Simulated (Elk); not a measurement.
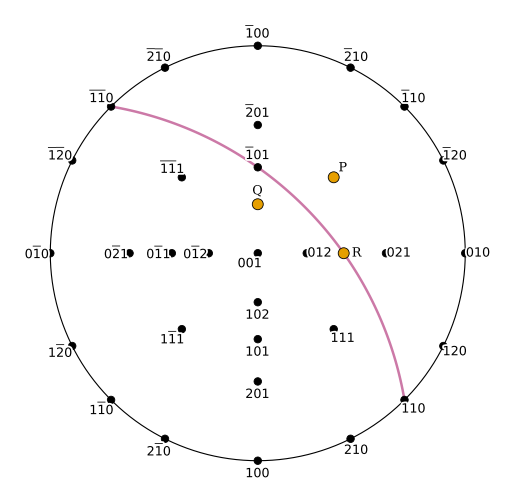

For LiI, a calculation's input that goes back to an entry of the Crystallography Open Database (an earlier step may have relaxed or displaced it): stereographic projection of plane normals (upper hemisphere) centred on (0 0 1). The drawing is computed from the coordinates (standard cell, symmetry found to 0.002 Å).

a = 6.000 Å, b = 6.000 Å, c = 6.000 Å, α = 90.00°, β = 90.00°, γ = 90.00°.

### Index the poles marked P, Q, R.

P is (−1 1 1), 54.7° from the centre; Q is (−1 0 2), 26.6° from the centre; R is (0 1 1), 45.0° from the centre.

### Which zone does the coloured great circle trace?

The zone [1 −1 1]: its poles satisfy h − k + l = 0.

### What is the angle between the normals of (0 −1 0) and (−1 0 1), and what are their d_hkl = 1/|g|?

90.0°; d = 6.000 Å and 4.243 Å.

Time and hardware: the run behind this (2 atoms in its input) took 36 s of wall time on one thread of Intel Xeon 6975P-C (Granite Rapids). Launch command: `OMP_NUM_THREADS=1 elk`. The host was shared with other jobs, which can slow a run.
